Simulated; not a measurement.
# What a change does: single-point calculation on TiSi₂

System: TiSi₂ (P1, 6 atoms in the cell).
Method of the first run: DFT PBE, scalar-relativistic, plane waves, PAW, no spin polarisation.

The structure derives from an entry of the Crystallography Open Database. Text and figures count atoms from 1; the logs count them from 0 in places.

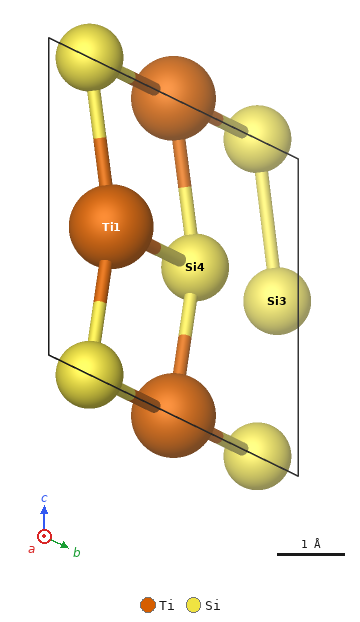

The structure as given in the input (ball-and-stick view of the cell of the calculation, set on other vectors, along the a axis; atoms are numbered from 1 in the order of the input).

**Input file, the first run**
```yaml
crystal:
  lattice:
    - [0.0, 4.1351811254, 4.2795976059]
    - [2.4038689114, 0.0, 4.2795976059]
    - [2.4038689114, 4.1351811254, 0.0]
  atoms:
    - { symbol: Ti, position: [0.75, 0.75, 0.75] }
    - { symbol: Ti, position: [0.5, 0.5, 0.5] }
    - { symbol: Si, position: [0.0838116185, 0.4359185565, 0.0838116185] }
    - { symbol: Si, position: [0.4131755411, 0.0868244589, 0.4131755411] }
    - { symbol: Si, position: [0.1631755411, 0.8368244589, 0.1631755411] }
    - { symbol: Si, position: [0.8368244589, 0.1631755411, 0.8368244589] }
basis:
  ecutwfc: 420
kpoints:
  mp_grid: { grid: [14, 14, 14] }
hamiltonian:
  xc: pbe
scf:
  occupations: { method: gaussian, width: 0.15 }
output:
  forces: true
  stress: true
  eigenvalues: true
  write_density: true
  write_potential: true
  elf: true
  volumetric_format: npy
```

Command:
```bash
dft run input.yaml --threads 1 --pin off --max-ram 2560MiB --backend cpu --events-out ev --progress --plain --runs-dir out
```

Hardware: 1 thread of AMD EPYC (Zen 5), 64 GiB of memory available, shared host.

**Output, shortened to warnings, some set-up lines, iterations and results (the first run)**
```
Basis set: ecut = 420 eV, 1627 PW (Γ), exchange–correlation on 80×72×64 points (8 copies of the dense FFT grid, shifted against one another)
Symmetry: 1 space group operations
k-points: 1376 of 2744 (time reversal used)
Initial density: superposition of atomic densities (neutral atoms: chi_scale 0, normalization atom), corrected by the library's trained network
[...]
SCF iter   1: F=—  HF=-7545.898443 eV  |F-HF|=—  |Δ(HF+E_count)|=         —  Δρ=4.10e-3  dr2=2.01e-2  ethr=1.77e-3  ⟨swp⟩=6.0  Hψ=175754  notcnv=0
SCF iter   2: F=—  HF=-7545.896329 eV  |F-HF|=—  |Δ(HF+E_count)|=   2.11e-3  Δρ=1.96e-3  dr2=3.96e-3  ethr=5.02e-5  ⟨swp⟩=1.1  Hψ=46967  notcnv=0
SCF iter   3: F=—  HF=-7545.896013 eV  |F-HF|=—  |Δ(HF+E_count)|=   3.15e-4  Δρ=5.59e-4  dr2=3.47e-4  ethr=9.91e-6  ⟨swp⟩=2.5  Hψ=47705  notcnv=0
SCF iter   4: F=—  HF=-7545.895959 eV  |F-HF|=—  |Δ(HF+E_count)|=   5.37e-5  Δρ=9.65e-5  dr2=7.68e-6  ethr=8.68e-7  ⟨swp⟩=2.0  Hψ=48421  notcnv=0
SCF iter   5: F=—  HF=-7545.895957 eV  |F-HF|=—  |Δ(HF+E_count)|=   2.98e-6  Δρ=1.84e-5  dr2=1.91e-7  ethr=1.92e-8  ⟨swp⟩=2.0  Hψ=48698  notcnv=0
SCF iter   6: F=-7545.895957 eV  HF=-7545.895957 eV  |F-HF|=5.16e-9  |Δ(HF+E_count)|=   3.20e-8  Δρ=2.94e-6  dr2=7.71e-9  ethr=2.50e-10  ⟨swp⟩=11.5  Hψ=225383  notcnv=0
SCF 1 converged in 6 iterations: F = -7545.895957 eV  dr2 = 7.71e-9
SCF converged after 6 iterations
Free energy (F): -7545.895957 eV
Harris-Foulkes:  -7545.895957 eV  (|F-HF|=5.16e-9)
Internal energy: -7545.870716 eV  (E = F + TS)
E sigma→0 (E₀):  -7545.883336 eV
Entropy (-TS):   -0.025240 eV (-4.207 meV/atom)
Fermi energy:    12.438322 eV
--- Per-component energies (eV) ---
  E_band       = -221.740520
  E_kinetic    = 718.038901
  E_local      = -2042.225409  (includes V_loc(G=0)·N_el)
  E_nonlocal   = 116.896240
  E_hartree    = 889.063898
  E_xc         = -422.921004
  E_vxc        = -440.754868  (∫ρ·V_xc dr)
  E_paw        = -4146.014051  (= ΣΔE_a)
  E_vpaw       = -351.819584  (= ΣTr[D̂ρ^β])
  E_aug_tail   = 0.000260  (compensation charges beyond the density's cutoff)
  E_ewald      = -2658.709552
  E_smearing   = -0.025240  (= −TS)
  E_closure    = -0.000000  (closes the sum)
  Σ components = -7545.895957   (vs F -7545.895957, Δ=0.00e0)
--- Forces (eV/Å), atoms counted from 1 ---
  atom   1  Ti     0.10874769    -0.06347720     0.06058303
  atom   2  Ti    -0.18397615    -0.03980785     0.34906544
  atom   3  Si    -0.21004912     0.13432964    -0.81242302
  atom   4  Si     0.08412832    -0.05183096    -0.05178570
  atom   5  Si     0.19503181     0.04527651     0.38676916
  atom   6  Si     0.00611949    -0.02449111     0.06778822
  max |Σ_I F_I| component: 2.88e-6 eV/Å
--- Stress (GPa, compression-positive) ---
        0.187546       0.305830       0.016854
        0.305830      -0.161024      -0.190670
        0.016854      -0.190670       0.661431
  P = ⅓ Tr σ = 0.2293 GPa (2.293 kbar)
```

The input of the second run differs as follows (lines with − go, lines with + come):
```diff
-    - { symbol: Si, position: [0.0838116185, 0.4359185565, 0.0838116185] }
+    - { symbol: Si, position: [0.0853180387, 0.4245470488, 0.0853180387] }
-  write_density: true
-  write_potential: true
-  elf: true
-  volumetric_format: npy
```

Predict how the results change.

With the same functional and potentials, the second run lies 5.1 meV per atom lower. The pressure goes from 0.23 to 0.05 GPa. The largest force goes from 0.850 to 0.423 eV/Å. The number of SCF iterations is the same.

**Output, shortened to warnings, some set-up lines, iterations and results (the second run)**
```
Basis set: ecut = 420 eV, 1627 PW (Γ), exchange–correlation on 80×72×64 points (8 copies of the dense FFT grid, shifted against one another)
Symmetry: 1 space group operations
k-points: 1376 of 2744 (time reversal used)
Initial density: superposition of atomic densities (neutral atoms: chi_scale 0, normalization atom), corrected by the library's trained network
[...]
SCF iter   1: F=—  HF=-7545.929104 eV  |F-HF|=—  |Δ(HF+E_count)|=         —  Δρ=4.09e-3  dr2=2.00e-2  ethr=1.77e-3  ⟨swp⟩=6.0  Hψ=175636  notcnv=0
SCF iter   2: F=—  HF=-7545.927000 eV  |F-HF|=—  |Δ(HF+E_count)|=   2.10e-3  Δρ=1.93e-3  dr2=3.86e-3  ethr=5.01e-5  ⟨swp⟩=1.1  Hψ=46978  notcnv=0
SCF iter   3: F=—  HF=-7545.926709 eV  |F-HF|=—  |Δ(HF+E_count)|=   2.92e-4  Δρ=5.59e-4  dr2=3.44e-4  ethr=9.66e-6  ⟨swp⟩=2.5  Hψ=47457  notcnv=0
SCF iter   4: F=—  HF=-7545.926658 eV  |F-HF|=—  |Δ(HF+E_count)|=   5.14e-5  Δρ=9.55e-5  dr2=7.56e-6  ethr=8.59e-7  ⟨swp⟩=2.0  Hψ=48485  notcnv=0
SCF iter   5: F=—  HF=-7545.926653 eV  |F-HF|=—  |Δ(HF+E_count)|=   4.94e-6  Δρ=1.80e-5  dr2=1.79e-7  ethr=1.89e-8  ⟨swp⟩=2.0  Hψ=48708  notcnv=0
SCF iter   6: F=-7545.926653 eV  HF=-7545.926653 eV  |F-HF|=5.00e-9  |Δ(HF+E_count)|=   3.46e-8  Δρ=2.83e-6  dr2=7.46e-9  ethr=2.50e-10  ⟨swp⟩=8.4  Hψ=150180  notcnv=0
SCF 1 converged in 6 iterations: F = -7545.926653 eV  dr2 = 7.46e-9
SCF converged after 6 iterations
Free energy (F): -7545.926653 eV
Harris-Foulkes:  -7545.926653 eV  (|F-HF|=5.00e-9)
Internal energy: -7545.901174 eV  (E = F + TS)
E sigma→0 (E₀):  -7545.913913 eV
Entropy (-TS):   -0.025479 eV (-4.246 meV/atom)
Fermi energy:    12.438066 eV
--- Per-component energies (eV) ---
  E_band       = -221.684425
  E_kinetic    = 717.928649
  E_local      = -2041.275858  (includes V_loc(G=0)·N_el)
  E_nonlocal   = 116.833134
  E_hartree    = 888.671354
  E_xc         = -422.888100
  E_vxc        = -440.713770  (∫ρ·V_xc dr)
  E_paw        = -4145.994318  (= ΣΔE_a)
  E_vpaw       = -351.795659  (= ΣTr[D̂ρ^β])
  E_aug_tail   = 0.000259  (compensation charges beyond the density's cutoff)
  E_ewald      = -2659.176292
  E_smearing   = -0.025479  (= −TS)
  E_closure    = 0.000000  (closes the sum)
  Σ components = -7545.926653   (vs F -7545.926653, Δ=0.00e0)
--- Forces (eV/Å), atoms counted from 1 ---
  atom   1  Ti     0.05688593    -0.03260472     0.03031481
  atom   2  Ti    -0.08941647    -0.01852112     0.17242861
  atom   3  Si    -0.10775543     0.07677802    -0.40209893
  atom   4  Si     0.04050621    -0.02831546    -0.02617269
  atom   5  Si     0.09672975     0.01117541     0.19144122
  atom   6  Si     0.00305109    -0.00851266     0.03408546
  max |Σ_I F_I| component: 1.52e-6 eV/Å
--- Stress (GPa, compression-positive) ---
       -0.002246       0.153696      -0.028258
        0.153696      -0.199391      -0.105564
       -0.028258      -0.105564       0.349726
  P = ⅓ Tr σ = 0.0494 GPa (0.494 kbar)
```

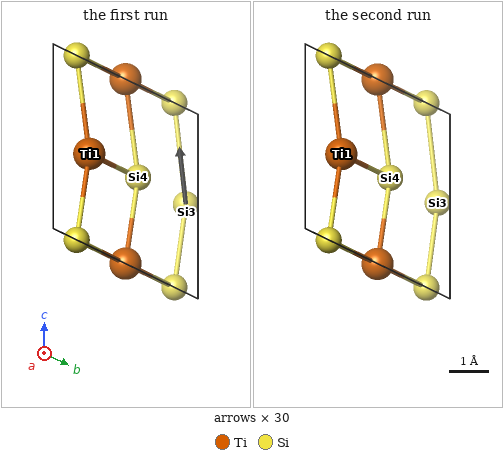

The two input geometries at one scale (ball-and-stick view of the reduced cell, along the a axis). The black arrows on the first give the shifts of the atoms relative to the cell, magnified 30 times. The atom that moves furthest is a Si atom (0.050 Å). Ti stays in place. The lattice vectors keep their values. Among the contacts that change: Si–Si 2.634 → 2.584 Å, Si–Si 2.447 → 2.491 Å, Si–Ti 2.812 → 2.784 Å, Si–Ti 2.503 → 2.530 Å.

**The two runs side by side**

| quantity | the first run | the second run |
| --- | --- | --- |
| outcome | converged | converged |
| free energy per atom (eV) | −1257.6493 | −1257.6544 |
| energy per atom, smearing taken to zero (eV) | −1257.6472 | −1257.6523 |
| gap on the mesh (eV) | 0.00 | 0.00 |
| pressure (GPa) | 0.23 | 0.05 |
| largest force (eV/Å) | 0.850 | 0.423 |
| SCF iterations | 6 | 6 |
| irreducible k-points | 1376 | 1376 |
| plane waves at Γ | 1627 | 1627 |
| wall time (shared host) | 1.8 min | 83 s |
